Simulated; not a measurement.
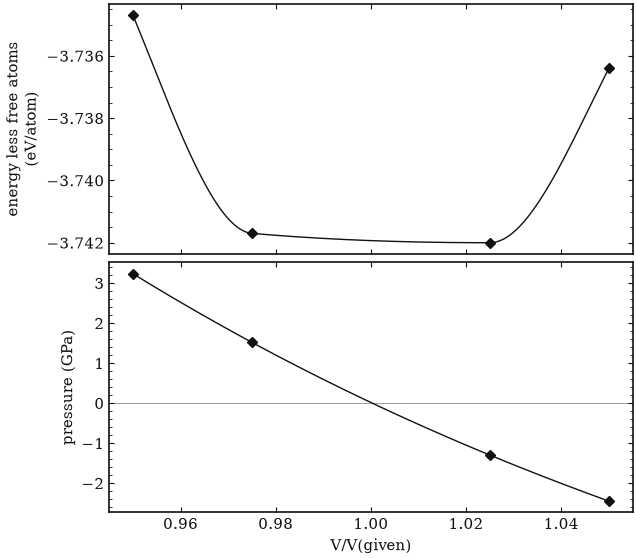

Energy less free atoms and pressure against V/V(given) for SrGaSiH, space group P3m1 (No. 156).

V(given) is 19.00 Å³/atom.

The energy less free atoms is −3.7347 eV/atom at V/V(given) 0.950 and −3.7364 eV/atom at 1.050; the lowest computed point is at V/V(given) 1.025 (−3.7420 eV/atom). The pressure falls from 3.233 GPa at V/V(given) 0.950 to −2.449 GPa at 1.050, and changes sign near 1.002.

Calculation: periodic Kohn-Sham DFT of a crystal at fixed atoms, scaled to the stated factor times the given cell; pressure positive in compression, energy less spherical unpolarised free atoms. Level: PBE.

method all-electron LAPW; relativity scalar; k mesh 7×7×5; occupations Fermi–Dirac; smearing width 0.02 eV; basis error target 0.5 (meV/atom); nucleus Gaussian.

The given structure:
```
Sr Ga Si H
1.0
     4.18810    0.00000    0.00000
    -2.09400    3.62700    0.00000
     0.00000    0.00000    5.00250
Sr Ga Si H
1 1 1 1
Direct
  0.00000 0.00000 0.00000
  0.66667 0.33333 0.54940
  0.33333 0.66667 0.44440
  0.66667 0.33333 0.90310
```

Caveats: shape and atomic fractions are frozen while scaling, which makes layered, chain and framework solids too stiff.

One of the inputs:
```
crystal:
  lattice:
    - [4.2227135326, 0.0, 0.0]
    - [-2.1113567663, 3.6569771921, 0.0]
    - [0.0, 0.0, 5.0438448501]
  atoms:
    - { symbol: Sr, position: [0.0, 0.0, 0.0] }
    - { symbol: Ga, position: [0.6666666667, 0.3333333333, 0.5494] }
    - { symbol: Si, position: [0.3333333333, 0.6666666667, 0.4444] }
    - { symbol: H, position: [0.6666666667, 0.3333333333, 0.9031] }
kpoints:
  mp_grid: { grid: [7, 7, 5] }
scf:
  occupations: { method: fermi_dirac, width: 0.02 }
hamiltonian:
  xc: pbe
  pseudopotentials: { kind: all_electron, lapw: { basis_error: 0.0005 } }
output:
  forces: true
  stress: true
  eigenvalues: true
```

Launched with:
```bash
dft run input.yaml --threads 1 --pin off --max-ram 4096MiB --backend cpu --events-out ev --progress --plain --runs-dir out
```

Timing: 4 timed runs behind this (inputs of 4 atoms) took 53 to 67 s of wall time each, on one thread of Intel Xeon at 2.7 GHz. The hosts were shared, so the times are rough. The program was a development build.
